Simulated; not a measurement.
YAlSi: several calculations on one system

### Relaxation

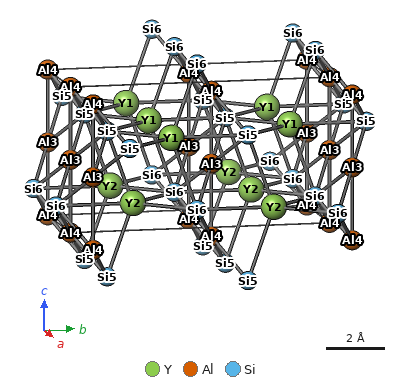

This is the input geometry for a relaxation of solid YAlSi (set up in Cmcm). The picture is a ball-and-stick view of the conventional cell (2 times the calculation's cell), repeated 2 × 1 × 1 with one cell outlined, seen slightly off an axis. Lengths and directions refer to the drawn axes.

Case: relaxed at 50 GPa.

These are results of DFT PBEsol, scalar-relativistic, plane waves, PAW, not measurements.

The input:
```yaml
crystal:
  lattice:
    - [1.8309805325, -4.6551664403, 0.0]
    - [1.8309805325, 4.6551664403, 0.0]
    - [0.0, 0.0, 5.1841863994]
  atoms:
    - { symbol: "Y", position: [0.6977520304, 0.3022479696, 0.75] }
    - { symbol: "Y", position: [0.3022479696, 0.6977520304, 0.25] }
    - { symbol: Al, position: [0.0, 0.0, 0.5] }
    - { symbol: Al, position: [0.0, 0.0, 0.0] }
    - { symbol: Si, position: [0.4017738039, 0.5982261961, 0.75] }
    - { symbol: Si, position: [0.5982261961, 0.4017738039, 0.25] }
basis:
  ecutwfc: 420
kpoints:
  mp_grid: { grid: [10, 10, 8] }
hamiltonian:
  xc: pbesol
scf:
  occupations: { method: gaussian, width: 0.1 }
output:
  forces: true
  stress: true
  eigenvalues: true
relax:
  adjacent_minimum: "off"
  f_tol: 0.008
  max_steps: 50
  cell: { stress_tol: 0.08, p_target: 50.0 }
```

Launched with:
```bash
dft run input.yaml --threads 1 --pin off --max-ram 2560MiB --backend cpu --events-out ev --progress --plain --runs-dir out
```

Predict the outcome.

The energy rises by 0.774 eV per cell of the calculation in 4 accepted moves (7 points after the start). With the target pressure of 50 GPa, the enthalpy E + pV changes by −69.3 meV per cell of the calculation. The largest force component goes from 0.065 to 0.0032 eV/Å. The pressure goes from 42.18 to 50.00 GPa. The line search rejected the trial step at point 1 of the run, counted from 0. At 2 points the geometry stayed and the basis and grid were re-selected for the new cell (energy shift of 0.5 meV per cell of the calculation at most each time). The largest moves relative to the cell, 0.005 Å, are those of Si5 and Si6. Si5 goes along +b. Largest moves by element: Si 0.005 Å, Y 0.003 Å. Al stays in place. The volume changes by −3.1 %, with a 3.662 → 3.643 Å (−0.5 %), b 9.310 → 9.182 Å (−1.4 %), c 5.184 → 5.123 Å (−1.2 %). Some distances before and after: Y1–Al3 3.098 → 3.054 Å, Y1–Y2 3.319 → 3.284 Å, Y1–Si6 2.753 → 2.719 Å, Y1–Si5 2.638 → 2.607 Å. The space group stays Cmcm (No. 63). The run took 120 s on 1 thread of Arm Neoverse V2, with other jobs on the host, peak memory 0.56 GiB.

History of the run:

```
step  E − E(0), meV/atom  largest force component, eV/Å  pressure, GPa  volume, Å³/atom                      note
   0                0.00                         0.0650          42.18           14.729                          
   1              322.33                         0.2612          60.75           13.728                  rejected
   2              121.19                         0.0555          49.50           14.304                          
   3              128.60                         0.0427          50.01           14.280                          
   4              128.83                         0.0054          50.00           14.279                          
   5              128.92                         0.0055          49.99           14.279  same geometry, new basis
   6              129.08                         0.0032          50.00           14.279                          
   7              129.08                         0.0032          50.00           14.279  same geometry, new basis
```

The end point in the same view:

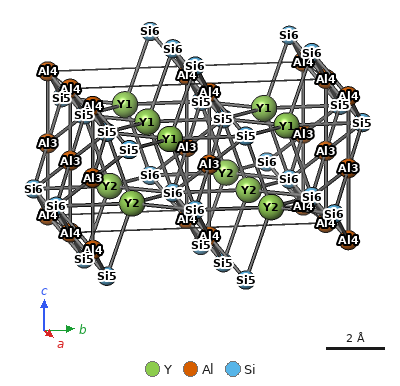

### Relaxation

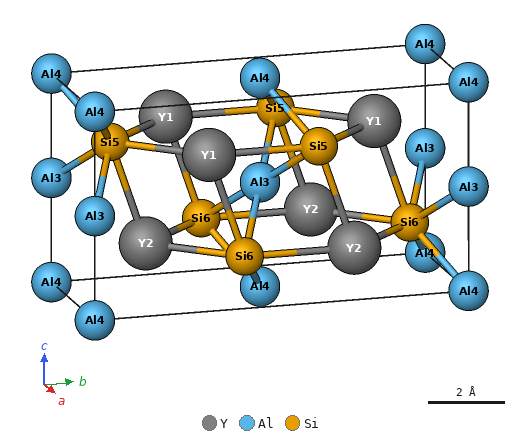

A crystal of YAlSi (set up in Cmcm), before the relaxation. A ball-and-stick model of the conventional cell (2 times the calculation's cell), seen slightly off an axis. Lengths and directions refer to the drawn axes.

All numbers below come from an electronic-structure code, DFT PBEsol, scalar-relativistic, plane waves, PAW.

The input:
```yaml
crystal:
  lattice:
    - [1.99738, -5.14915, 0.0]
    - [1.99738, 5.14915, 0.0]
    - [0.0, 0.0, 5.7085]
  atoms:
    - { symbol: "Y", position: [0.6942, 0.3058, 0.75] }
    - { symbol: "Y", position: [0.3058, 0.6942, 0.25] }
    - { symbol: Al, position: [0.0, 0.0, 0.5] }
    - { symbol: Al, position: [0.0, 0.0, 0.0] }
    - { symbol: Si, position: [0.4008, 0.5992, 0.75] }
    - { symbol: Si, position: [0.5992, 0.4008, 0.25] }
basis:
  ecutwfc: 420
kpoints:
  mp_grid: { grid: [10, 10, 6] }
hamiltonian:
  xc: pbesol
scf:
  occupations: { method: gaussian, width: 0.1 }
output:
  forces: true
  stress: true
  eigenvalues: true
relax:
  adjacent_minimum: "off"
  f_tol: 0.005
  max_steps: 80
  cell: { stress_tol: 0.05 }
```

Run as
```bash
dft run input.yaml --threads 1 --pin off --max-ram 2560MiB --backend cpu --events-out ev --progress --plain --runs-dir out
```

### Where does the relaxation end?

After 3 accepted moves (4 points after the start) the energy has fallen by 15.7 meV per cell of the calculation. The largest force component goes from 0.043 to 0.0049 eV/Å. Pressure: −1.89 GPa at the start and −0.02 GPa at the end. At 1 point the geometry stayed and the basis and grid were re-selected for the new cell (energy shift of 0.4 meV per cell of the calculation at most each time). The largest moves relative to the cell, 0.012 Å, are those of Y1 and Y2. Y2 goes along +b. Largest moves by element: Y 0.012 Å, Si 0.002 Å. Al stays in place. The volume changes by −2.1 %, with a 3.995 → 3.976 Å (−0.5 %), b 10.298 → 10.198 Å (−1.0 %), c 5.708 → 5.671 Å (−0.7 %). Among the contacts that change: Y1–Si5 2.918 → 2.890 Å, Y1–Si5 (another image) 3.022 → 3.001 Å, Al3–Si5 2.659 → 2.642 Å. The space group stays Cmcm (No. 63). Cost: 85 s on 1 thread of Arm Neoverse V2, on a shared host, peak memory 0.58 GiB.

The end point in the same view:

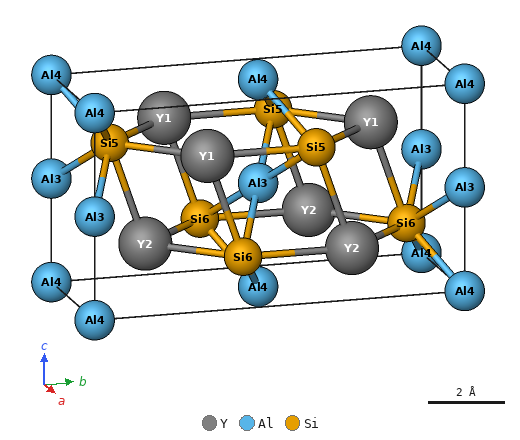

### Series

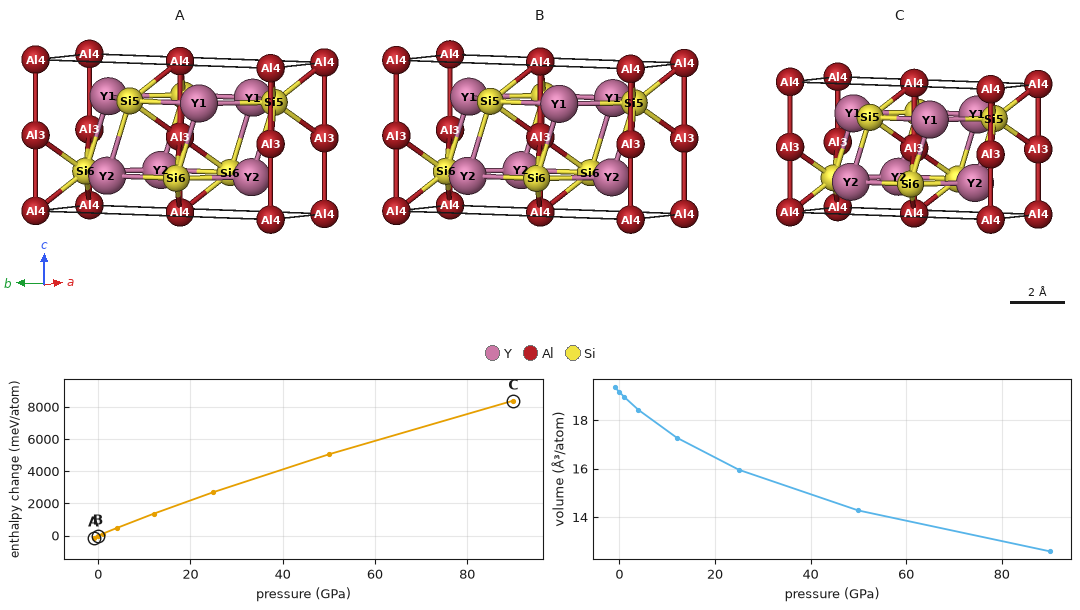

Members of a series of calculations on solid YAlSi (set up in Cmcm), marked on the first curve. A ball-and-stick model of the conventional cell (2 times the calculation's cell), seen from a free direction. Lengths and directions refer to the drawn axes.

Method: DFT PBEsol, scalar-relativistic, plane waves, PAW. (plane-wave cutoff 420 eV; occupations gaussian; smearing width 0.1 eV; no spin polarisation) The k-mesh is chosen for each cell (10×10×6, 10×10×8, 12×12×8).

Describe the series.

The structure is relaxed at several pressures. A (pressure −1.0 GPa): enthalpy change −120 meV/atom, volume 19.37 Å³ per atom. B (pressure 0.0 GPa): enthalpy change 0.0 meV/atom, volume 19.16 Å³ per atom. C (pressure 90.0 GPa): enthalpy change 8391 meV/atom, volume 12.60 Å³ per atom. The rest compares A with C. Cell: a 3.990 → 3.531 Å (−11.5 %), b 10.234 → 8.731 Å (−14.7 %), c 5.692 → 4.903 Å (−13.9 %). Volume −35.0 %. Among the bonded contacts that change: Si–Y 3.011 → 2.592 to 2.598 Å, Si–Y 2.901 → 2.499 Å, Al–Al 2.846 → 2.452 Å.
